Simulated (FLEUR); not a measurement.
**A series of single points on Al**

System: Al (Fm-3m, 1 atom in the cell).
Method: Kohn-Sham DFT of a periodic cell, PBEsol, all-electron, no spin polarisation (FLEUR MaX-R8.1 (later development tree)).

The 7 runs differ only in the geometry, by an even scaling of the cell at fixed fractional positions. The structure derives from an entry of the Crystallography Open Database.

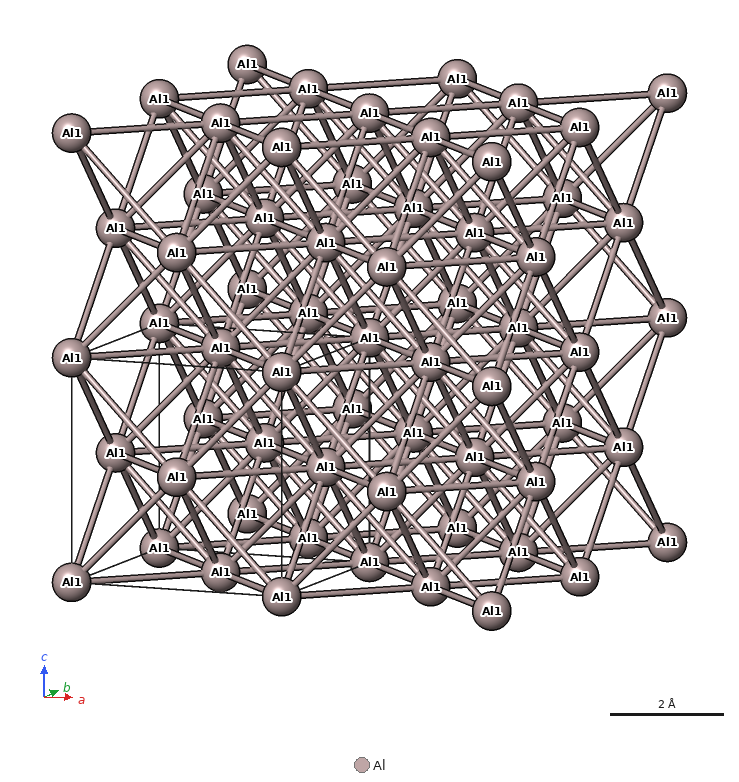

Figure 1. The structure of run 4 (ball-and-stick view of the cell 4 times as large as that of the calculation, set on its symmetry axes, repeated 2 × 2 × 2, seen slightly off an axis; atoms are numbered from 1 in the order of the input). An atom can appear more than once, as a periodic image.

**Input of run 4**
```
<?xml version="1.0" encoding="UTF-8" standalone="no"?>
<fleurInput fleurInputVersion="0.39">
   <comment>
      Al                                                                                                  
   </comment>
   <calculationSetup>
      <cutoffs Kmax="4.1" Gmax="12.7" GmaxXC="12.7" numbands="0"/>
      <scfLoop itmax="60" minDistance="0.00001" maxIterBroyd="15" imix="Anderson" alpha="0.05" precondParam="0.0" spinf="2.0" sdNocoIR="T"/>
      <coreElectrons ctail="T" frcor="F" kcrel="0" coretail_lmax="0"/>
      <xcFunctional name="PBEs" relativisticCorrections="F"/>
      <magnetism jspins="1"/>
      <soc l_soc="F" theta="0.0" phi="0.0" spav="F"/>
      <expertModes spex="0" secvar="F"/>
      <geometryOptimization l_f="T" forcealpha="1.0" forcemix="BFGS" epsdisp="0.0005" epsforce="0.0002"/>
      <ldaU l_linMix="F" mixParam="0.05" spinf="1.0"/>
   </calculationSetup>
   <cell>
      <bzIntegration valenceElectrons="11.0" mode="hist" fermiSmearingEnergy="0.00183747">
         <kPointListSelection listName="default-1"/>
         <!-- k-points included here -->
         <xi:include xmlns:xi="http://www.w3.org/2001/XInclude" href="kpts.xml"> </xi:include>
      </bzIntegration>
      <!-- symmetry operations included here -->
      <xi:include xmlns:xi="http://www.w3.org/2001/XInclude" href="sym.xml"> </xi:include>
      <bulkLattice scale="1.0">
         <bravaisMatrix>
            <row-1>    0.0000000000000000     3.8263269057207032     3.8263269057207032</row-1>
            <row-2>    3.8263269057207032     0.0000000000000000     3.8263269057207032</row-2>
            <row-3>    3.8263269057207032     3.8263269057207032     0.0000000000000000</row-3>
         </bravaisMatrix>
      </bulkLattice>
   </cell>
   <atomSpecies>
      <species name="Aluminum (Al)" element="Al" atomicNumber="13">
         <mtSphere radius="2.45" gridPoints="829" logIncrement="0.014"/>
         <atomicCutoffs lmax="10" lnonsphr="10"/>
         <electronConfig flipSpins="F">
            <coreConfig>(1s1/2)</coreConfig>
            <valenceConfig>(2s1/2) (2p1/2) (2p3/2) (3s1/2) (3p1/2) (3p3/2)</valenceConfig>
            <stateOccupation state="(3p1/2)" spinUp="0.166667" spinDown="0.166667"/>
            <stateOccupation state="(3p3/2)" spinUp="0.333333" spinDown="0.333333"/>
         </electronConfig>
         <energyParameters s="3" p="3" d="3" f="4"/>
         <lo type="SCLO" l="0" n="2" eDeriv="0"/>
         <lo type="SCLO" l="1" n="2" eDeriv="0"/>
         <lo type="SCLO" l="2" n="3" eDeriv="2"/>
         <lo type="SCLO" l="3" n="4" eDeriv="2"/>
      </species>
   </atomSpecies>
   <atomGroups>
      <atomGroup species="Aluminum (Al)">
         <relPos label="                   1">.0000000000 .0000000000 .0000000000</relPos>
         <force calculate="T" relaxXYZ="TTT"/>
      </atomGroup>
   </atomGroups>
   <output dos="F" band="F" slice="F">
      <checks vchk="F" cdinf="F"/>
      <bandDOS minEnergy="-.5*Htr" maxEnergy="0.5*Htr" sigma="0.015" storeEVData="T"/>
      <vacuumDOS vacdos="F" integ="F" star="F" nstars="0" locx1="0.0" locy1="0.0" locx2="0.0" locy2="0.0" nstm="0" tworkf="0.0"/>
      <unfoldingBand unfoldBand="F" supercellX="1" supercellY="1" supercellZ="1"/>
      <plotting iplot="0" polar="F">
         <plot TwoD="T" vec1="  1.0  0.0  0.0" vec2="  0.0  1.0  0.0" vec3="  0.0  0.0  1.0" zero="  0.0  0.0  0.0" file="plot"/>
      </plotting>
      <chargeDensitySlicing numkpt="0" minEigenval="0.0" maxEigenval="0.0" nnne="0" pallst="F"/>
      <specialOutput eonly="F"/>
      <moessbauerParams electricFieldGradient="T" isomerShift="T" coreHyperfine="T" valenceHyperfine="T"/>
      <magneticCircularDichroism mcd="F" energyLo="-10.0" energyUp="0.0"/>
   </output>
  <!-- We include the file relax.xml here to enable relaxations (see documentation) -->
  <xi:include xmlns:xi="http://www.w3.org/2001/XInclude" href="relax.xml"> <xi:fallback/> </xi:include>
</fleurInput>
```

Command:
```bash
inpgen -f crystal.txt -profile fastHighL; fleur_MPI
```

Run 2 has the same physical settings and fractional positions; its lattice vectors (Å) are:
```
   0.000000    1.997439    1.997439
   1.997439    0.000000    1.997439
   1.997439    1.997439    0.000000
```

**Results, with one run withheld**

```csv
run,volume per atom (Å³),"free energy per atom, from the lowest run given (meV)"
1,15.607,6.07
2,15.939,?
3,16.271,0.00
4,16.603,2.33
5,16.935,7.78
6,17.267,15.99
7,17.599,26.67
```

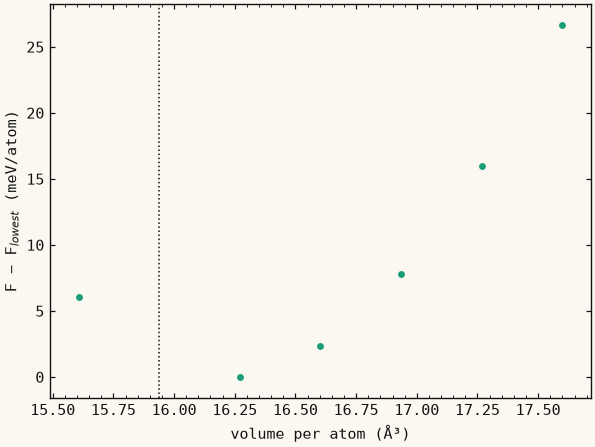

Figure 2. Free energy per atom of the runs given; the dotted line marks run 2.

What should run 2 give?

A cubic polynomial in V^(−2/3) (the Birch–Murnaghan form), fitted to the 6 runs given, misses them by at most 0.01 meV per atom. With x = V^(−2/3) − 0.15311 Å⁻², it reads F = 3.5008 − 2344.7 x + 3.8298e+05 x² + 5.1588e+05 x³ (meV per atom). At run 2 it gives 1.10 meV per atom, and the run itself gives 1.11. The fit has its minimum at 16.206 Å³ per atom, where V d²F/dV² gives 83.1 GPa: the bulk modulus at this level, since symmetry fixes the shape and the positions.

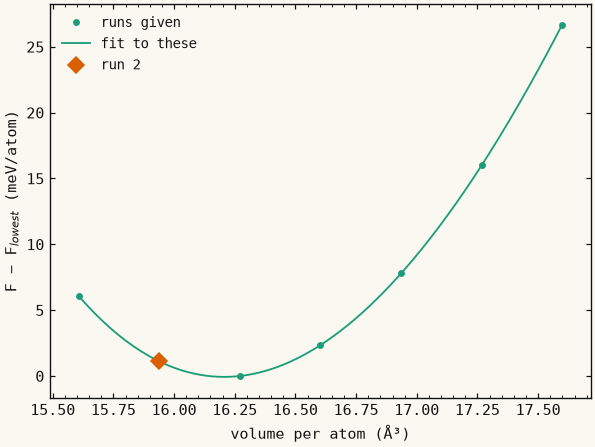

Figure 3. The fit and the withheld run.

**Output (run 2)**
```
Welcome to FLEUR        (www.flapw.de)
      MaX-Release 8.1          (www.max-centre.eu)

 ========== k-point set info ==========
 Selected k-point list: default-1
 k-point list type: mesh
 11 x 11 x 11
 Number of k points: 56

 ------------Calculation Setup---------------------------
 Number of MPI-tasks      :            1
 Number of PE/node        :            1
 Number of OMP-threads    :            1
 Most efficient MPI parallelization for:
           1           2           4           7           8          14          28          56
 Additional eigenvalue parallelization possible
 Number of basis functions:          165
 Approximate size of matrices (H+S) per k-point:         0.000 GB
 --------------------------------------------------------

 Iteration:     1   Distance:       3.91643126 me/bohr^3

 Iteration:     2   Distance:       3.69959437 me/bohr^3

 Iteration:     3   Distance:       1.13342733 me/bohr^3

 Iteration:     4   Distance:       0.12230427 me/bohr^3

 Iteration:     5   Distance:       0.09479908 me/bohr^3

 Iteration:     6   Distance:       0.00467796 me/bohr^3

 Iteration:     7   Distance:       0.00594379 me/bohr^3

 Iteration:     8   Distance:       0.00015728 me/bohr^3

 Iteration:     9   Distance:       0.00002903 me/bohr^3

 Iteration:    10   Distance:       0.00000249 me/bohr^3

 ********************************************************************
 Run finished successfully
 Stop message:
   all done
 ********************************************************************
```

Wall times: PBEsol equation of state (6 runs), 8.8 to 10 s each; PBEsol single point, 17 s. They ran on one thread of Arm Neoverse V1. The times give a sense of scale, and aren't a controlled comparison. The hosts were shared with other jobs, which can slow a run.
